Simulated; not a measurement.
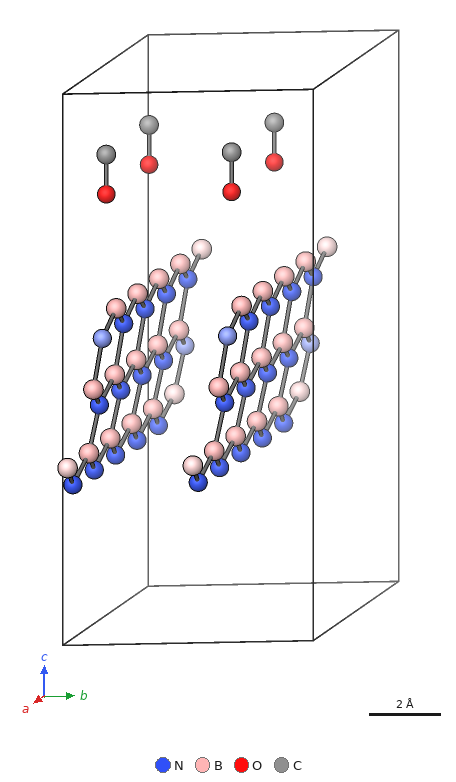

Figure 1. The input geometry (ball-and-stick view of the 2 × 2 repeat of the cell, with the vacuum cut short, seen slightly off an axis; neighbours outside the cell are drawn fainter). An atom can appear more than once, as a periodic image.

**Run report: B6CN6O, single-point calculation (part 1 of 2)**

B6CN6O (slab, 14 atoms in the cell), computed with DFT PBE+D3(BJ), scalar-relativistic, plane waves, PAW, PAW set soft_1, no spin polarisation.

The structure derives from a Materials Project entry. Figures and captions count atoms from 1; the log counts them from 0 in places.

## The program's output
```
Engine: dft, x86_64-unknown-linux-gnu
Pseudopotentials: kind: paw
Pseudopotential: N, paw, valence charge 5, recommended cutoff 420 eV (normal), [file]
Pseudopotential: B, paw, valence charge 3, recommended cutoff 420 eV (normal), [file]
Pseudopotential: O, paw, valence charge 6, recommended cutoff 420 eV (normal), [file]
Pseudopotential: C, paw, valence charge 4, recommended cutoff 420 eV (normal), [file]
Functional definition: PBE
  parameter kappa = 0.804
  parameter beta = 0.06672455060314922
  exchange = pbe_x(kappa = kappa, mu = beta*pi^2/3)
  correlation = pbe_c(beta = beta)
Crystal: 14 atoms, lattice volume = 397.371 Å³
Basis set: ecut = 420 eV, 7707 PW (Γ), exchange–correlation on 72×50×320 points (8 copies of the dense FFT grid, shifted against one another)
Bands: 43, of which v1, the nominal top of the filled ones, is band 29 counted from 1 (28 counted from 0)
Symmetry: 1 space group operations
Space group: P1 (ITA 1), of the structure as read, at distance tolerance 7.4e-5 Å
k-points: 26 of 48 (time reversal used)
Non-local potential: N, projectors of the file, l = 0: 2, l = 1: 2, l = 2: 1
Non-local potential: B, projectors of the file, l = 0: 2, l = 1: 2, l = 2: 1
Non-local potential: O, projectors of the file, l = 0: 2, l = 1: 2, l = 2: 1
Non-local potential: C, projectors of the file, l = 0: 2, l = 1: 2, l = 2: 1
PAW form: soft (Blöchl's): semilocal exchange-correlation on the pseudo side does not see the compensation charge
PAW one-centre angular grid: N, 110 points (default); XC on 64 Gauss nodes
PAW one-centre angular grid: B, 110 points (default); XC on 64 Gauss nodes
PAW one-centre angular grid: O, 110 points (default); XC on 64 Gauss nodes
PAW one-centre angular grid: C, 110 points (default); XC on 64 Gauss nodes
Initial wavefunctions: pseudopotential atomic-orbital guess
Functional: x = pbe(κ = 0.804, μ = 0.2195149727645171), c = pbe(β = 0.06672455060314922)
SCF iter   1: F=—  HF=-4076.361673 eV  |F-HF|=—  |Δ(HF+E_count)|=         —  Δρ=1.01e-1  dr2=1.04e2  ethr=3.10e-3  p=0.000 e·Å  D=1.79e-6 V/Å  ΔV_dip=-0.00 eV  dr2_dipole=2.45e1  V_vac-E_F(+/−)=8.55/8.55 eV  ⟨swp⟩=6.0  Hψ=5152  notcnv=0  defer=73
efield: sawtooth ramp at fractional position 0.8416 (placed from the atoms, in the widest stretch of the axis that holds none; the zero of the levels goes with the place), width 0.0400; the density the first Hamiltonian is built on has a dipole p = 0.000 e·Å; the dipole correction subtracts the counter field D = 1.79e-6 V/Å, which shifts the + side's vacuum level by -0.00 eV against the − side's; the planar-averaged density in the ramp window peaks in size at 3.3e-6 e/Å³
preconditioner: auto → Resta (q_TF=auto, 1.980 Å⁻¹)  ε∞=1.9  [insulator: Δε(μ)=3.152 eV  Ē_g=14.558 eV  σ=0.050 eV  W_gap=1.00  n_scr=56 (ndim 8)  ℏωp=13.9 eV  f_vac=0.542  D(μ)=0.00/eV (n_scr^D=0)  ε∞_Penn≈1.9  vacuum switching on, ρ_ref=1.5e-2 e/Å³]
SCF iter   2: F=—  HF=-4335.337407 eV  |F-HF|=—  |Δ(HF+E_count)|=    2.59e2  Δρ=2.92e-1  dr2=8.35e3  ethr=3.10e-3  p=2.957 e·Å  D=1.35e0 V/Å  ΔV_dip=-31.63 eV  dr2_dipole=7.31e3  V_vac-E_F(+/−)=-5.52/26.11 eV  ⟨swp⟩=29.3  Hψ=18516  notcnv=0  defer=231  recentre
preconditioner: auto → LDOS  [metal: Δε(μ)=0.061 eV  Ē_g=13.969 eV  σ=0.050 eV  W_gap=0.49  n_scr=56 (ndim 8)  ℏωp=13.4 eV  f_vac=0.559  D(μ)=3.04/eV (n_scr^D=8)  β→1.0]
SCF iter   3: F=—  HF=-4071.810953 eV  |F-HF|=—  |Δ(HF+E_count)|=    2.64e2  Δρ=8.58e-2  dr2=8.89e1  ethr=3.10e-3  p=0.042 e·Å  D=1.90e-2 V/Å  ΔV_dip=-0.45 eV  dr2_dipole=2.28e1  V_vac-E_F(+/−)=8.23/8.68 eV  ⟨swp⟩=11.4  Hψ=9448  notcnv=0  defer=172
SCF iter   4: F=—  HF=-4065.953151 eV  |F-HF|=—  |Δ(HF+E_count)|=    5.86e0  Δρ=7.23e-2  dr2=3.49e1  ethr=3.10e-3  p=0.061 e·Å  D=2.80e-2 V/Å  ΔV_dip=-0.66 eV  dr2_dipole=7.42e0  V_vac-E_F(+/−)=9.31/9.97 eV  ⟨swp⟩=5.6  Hψ=2295  notcnv=0  defer=178
SCF iter   5: F=—  HF=-4071.127479 eV  |F-HF|=—  |Δ(HF+E_count)|=    5.17e0  Δρ=1.01e-1  dr2=3.49e2  ethr=3.10e-3  p=0.229 e·Å  D=1.04e-1 V/Å  ΔV_dip=-2.45 eV  dr2_dipole=1.00e2  V_vac-E_F(+/−)=7.99/10.45 eV  ⟨swp⟩=5.5  Hψ=2875  notcnv=0  defer=176  recentre
SCF iter   6: F=—  HF=-4061.128948 eV  |F-HF|=—  |Δ(HF+E_count)|=    1.00e1  Δρ=3.71e-2  dr2=1.95e1  ethr=3.10e-3  p=0.225 e·Å  D=1.02e-1 V/Å  ΔV_dip=-2.41 eV  dr2_dipole=5.93e0  V_vac-E_F(+/−)=6.25/8.65 eV  ⟨swp⟩=5.2  Hψ=2363  notcnv=0  defer=181
SCF iter   7: F=—  HF=-4062.660816 eV  |F-HF|=—  |Δ(HF+E_count)|=    1.53e0  Δρ=3.71e-2  dr2=5.79e1  ethr=3.10e-3  p=0.300 e·Å  D=1.36e-1 V/Å  ΔV_dip=-3.20 eV  dr2_dipole=1.83e1  V_vac-E_F(+/−)=3.85/7.04 eV  ⟨swp⟩=5.1  Hψ=2651  notcnv=0  defer=191  recentre
SCF iter   8: F=—  HF=-4060.031256 eV  |F-HF|=—  |Δ(HF+E_count)|=    2.63e0  Δρ=2.14e-2  dr2=4.04e0  ethr=3.10e-3  p=0.257 e·Å  D=1.17e-1 V/Å  ΔV_dip=-2.75 eV  dr2_dipole=9.95e-1  V_vac-E_F(+/−)=5.45/8.21 eV  ⟨swp⟩=3.7  Hψ=1959  notcnv=0  defer=205
SCF iter   9: F=—  HF=-4059.965903 eV  |F-HF|=—  |Δ(HF+E_count)|=   6.54e-2  Δρ=1.80e-2  dr2=4.94e0  ethr=3.10e-3  p=0.271 e·Å  D=1.23e-1 V/Å  ΔV_dip=-2.90 eV  dr2_dipole=1.60e0  V_vac-E_F(+/−)=5.25/8.15 eV  ⟨swp⟩=2.2  Hψ=1418  notcnv=0  defer=197
SCF iter  10: F=—  HF=-4060.344191 eV  |F-HF|=—  |Δ(HF+E_count)|=   3.78e-1  Δρ=2.39e-2  dr2=2.09e1  ethr=3.10e-3  p=0.284 e·Å  D=1.29e-1 V/Å  ΔV_dip=-3.04 eV  dr2_dipole=6.88e0  V_vac-E_F(+/−)=4.81/7.85 eV  ⟨swp⟩=1.1  Hψ=941  notcnv=0  defer=196  recentre
SCF iter  11: F=—  HF=-4060.124304 eV  |F-HF|=—  |Δ(HF+E_count)|=   2.20e-1  Δρ=2.02e-2  dr2=1.32e1  ethr=3.10e-3  p=0.294 e·Å  D=1.34e-1 V/Å  ΔV_dip=-3.14 eV  dr2_dipole=4.36e0  V_vac-E_F(+/−)=4.87/8.01 eV  ⟨swp⟩=1.3  Hψ=1333  notcnv=0  defer=192
SCF iter  12: F=—  HF=-4059.803609 eV  |F-HF|=—  |Δ(HF+E_count)|=   3.21e-1  Δρ=1.08e-2  dr2=1.97e0  ethr=3.10e-3  p=0.336 e·Å  D=1.53e-1 V/Å  ΔV_dip=-3.59 eV  dr2_dipole=5.47e-1  V_vac-E_F(+/−)=4.74/8.33 eV  ⟨swp⟩=1.1  Hψ=941  notcnv=0  defer=191
SCF iter  13: F=—  HF=-4059.769934 eV  |F-HF|=—  |Δ(HF+E_count)|=   3.37e-2  Δρ=8.28e-3  dr2=1.70e0  ethr=3.10e-3  p=0.356 e·Å  D=1.62e-1 V/Å  ΔV_dip=-3.80 eV  dr2_dipole=5.82e-1  V_vac-E_F(+/−)=4.71/8.51 eV  ⟨swp⟩=1.7  Hψ=1343  notcnv=0  defer=187
SCF iter  14: F=—  HF=-4059.741421 eV  |F-HF|=—  |Δ(HF+E_count)|=   2.85e-2  Δρ=5.76e-3  dr2=8.33e-2  ethr=2.94e-3  p=0.330 e·Å  D=1.50e-1 V/Å  ΔV_dip=-3.53 eV  dr2_dipole=1.50e-4  V_vac-E_F(+/−)=4.91/8.44 eV  ⟨swp⟩=1.4  Hψ=957  notcnv=0  defer=188
SCF iter  15: F=—  HF=-4059.729003 eV  |F-HF|=—  |Δ(HF+E_count)|=   1.24e-2  Δρ=2.78e-3  dr2=1.64e-1  ethr=1.44e-4  p=0.321 e·Å  D=1.46e-1 V/Å  ΔV_dip=-3.43 eV  dr2_dipole=4.13e-2  V_vac-E_F(+/−)=5.08/8.51 eV  ⟨swp⟩=2.7  Hψ=1681  notcnv=0  defer=189
SCF iter  16: F=—  HF=-4059.724401 eV  |F-HF|=—  |Δ(HF+E_count)|=   4.60e-3  Δρ=9.94e-4  dr2=5.88e-3  ethr=1.44e-4  p=0.320 e·Å  D=1.46e-1 V/Å  ΔV_dip=-3.42 eV  dr2_dipole=5.05e-6  V_vac-E_F(+/−)=5.08/8.50 eV  ⟨swp⟩=1.4  Hψ=955  notcnv=0  defer=183
SCF iter  17: F=—  HF=-4059.723959 eV  |F-HF|=—  |Δ(HF+E_count)|=   4.42e-4  Δρ=1.13e-3  dr2=4.01e-2  ethr=1.01e-5  p=0.320 e·Å  D=1.46e-1 V/Å  ΔV_dip=-3.42 eV  dr2_dipole=1.28e-2  V_vac-E_F(+/−)=5.09/8.52 eV  ⟨swp⟩=2.3  Hψ=1154  notcnv=0  defer=183
SCF iter  18: F=—  HF=-4059.723424 eV  |F-HF|=—  |Δ(HF+E_count)|=   5.36e-4  Δρ=2.19e-4  dr2=6.65e-4  ethr=1.01e-5  p=0.318 e·Å  D=1.45e-1 V/Å  ΔV_dip=-3.41 eV  dr2_dipole=1.43e-4  V_vac-E_F(+/−)=5.10/8.50 eV  ⟨swp⟩=1.1  Hψ=949  notcnv=0  defer=183
SCF iter  19: F=—  HF=-4059.723387 eV  |F-HF|=—  |Δ(HF+E_count)|=   3.71e-5  Δρ=1.36e-4  dr2=4.75e-4  ethr=1.15e-6  p=0.318 e·Å  D=1.45e-1 V/Å  ΔV_dip=-3.40 eV  dr2_dipole=1.45e-4  V_vac-E_F(+/−)=5.10/8.50 eV  ⟨swp⟩=1.5  Hψ=1006  notcnv=0  defer=183
SCF iter  20: F=—  HF=-4059.723379 eV  |F-HF|=—  |Δ(HF+E_count)|=   8.02e-6  Δρ=4.77e-5  dr2=5.95e-5  ethr=8.18e-7  p=0.318 e·Å  D=1.45e-1 V/Å  ΔV_dip=-3.40 eV  dr2_dipole=2.66e-5  V_vac-E_F(+/−)=5.10/8.50 eV  ⟨swp⟩=1.2  Hψ=940  notcnv=0  defer=183
SCF iter  21: F=—  HF=-4059.723492 eV  |F-HF|=—  |Δ(HF+E_count)|=   1.13e-4  Δρ=1.49e-5  dr2=2.26e-6  ethr=1.03e-7  p=0.317 e·Å  D=1.45e-1 V/Å  ΔV_dip=-3.40 eV  dr2_dipole=1.64e-7  V_vac-E_F(+/−)=5.11/8.50 eV  ⟨swp⟩=2.0  Hψ=1351  notcnv=0  defer=183
SCF iter  22: F=—  HF=-4059.723492 eV  |F-HF|=—  |Δ(HF+E_count)|=   6.81e-7  Δρ=6.14e-6  dr2=5.67e-7  ethr=3.89e-9  p=0.317 e·Å  D=1.44e-1 V/Å  ΔV_dip=-3.39 eV  dr2_dipole=4.97e-8  V_vac-E_F(+/−)=5.11/8.50 eV  ⟨swp⟩=2.2  Hψ=1418  notcnv=0  defer=183
SCF iter  23: F=-4059.723493 eV  HF=-4059.723493 eV  |F-HF|=7.72e-9  |Δ(HF+E_count)|=   2.80e-7  Δρ=2.29e-6  dr2=6.35e-8  ethr=1.72e-10  p=0.317 e·Å  D=1.44e-1 V/Å  ΔV_dip=-3.39 eV  dr2_dipole=5.86e-9  V_vac-E_F(+/−)=5.11/8.50 eV  ⟨swp⟩=27.3  Hψ=12400  notcnv=0
SCF 1 converged in 23 iterations: F = -4059.723493 eV  dr2 = 6.35e-8
  greatest PAW one-centre occupation: 0.892 electrons in one spin orbital (limit 2), on the O atom at site 12 (counted from 0), in its partial waves of l = 0
```

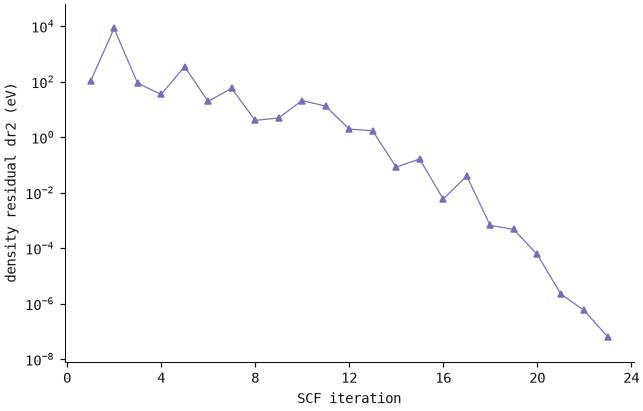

Figure 2. Convergence of the self-consistent field: density residual dr2 against the SCF iteration. The residual falls unevenly and jumps up by a factor of two or more 5 times on the way down.

Timing: the PBE+D3(BJ) single point behind this (14 atoms in its input) needed 78 s of wall time on one thread of Intel Xeon Platinum 8488C (Sapphire Rapids), with a peak memory of 0.74 GiB. Command: `dft run input.yaml --threads 1 --pin off --max-ram 3072MiB --backend cpu --events-out ev --progress --plain --runs-dir out`. The host was shared, and the program was a development build.
